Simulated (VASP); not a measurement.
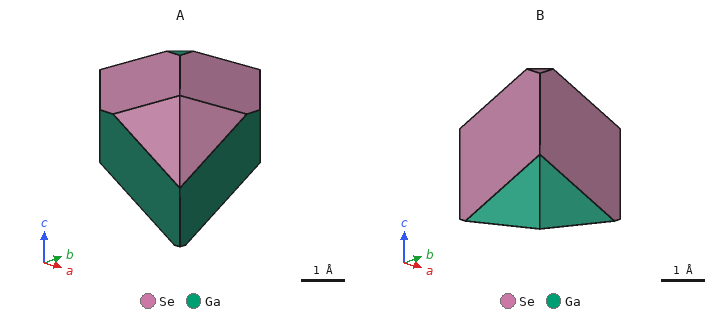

Computed Voronoi cells of the 2 sites of this structure, drawn to one scale and in one orientation; each face has the colour of the neighbour behind it.

GaSe, space group P6_3/mmc (No. 194), a = 3.742 Å, b = 3.742 Å, c = 15.919 Å, α = 90.00°, β = 90.00°, γ = 120.00°

```
site  Wyckoff       x       y       z
  Se       4f  0.6667  0.3333  0.4000
  Ga       4f  0.6667  0.3333  0.8230
```

Origin: an entry of the Crystallography Open Database, as set up for an electronic-structure calculation.

Which cell belongs to which site?

Answer. A is Se (12 faces above 1 % of the solid angle, 26.8 Å³, facing Ga 58 %, Se 42 %); B is Ga (10 faces above 1 % of the solid angle, 21.5 Å³, facing Se 58 %, Ga 42 %).

Time and hardware: the PBE single point behind this (8 atoms in its input) took 6.1 min on one MPI rank of Intel Xeon Platinum 8375C (Ice Lake). Launch command: `mpirun -np 1 vasp_std > vasp.out`. The host was shared, so the time is rough.
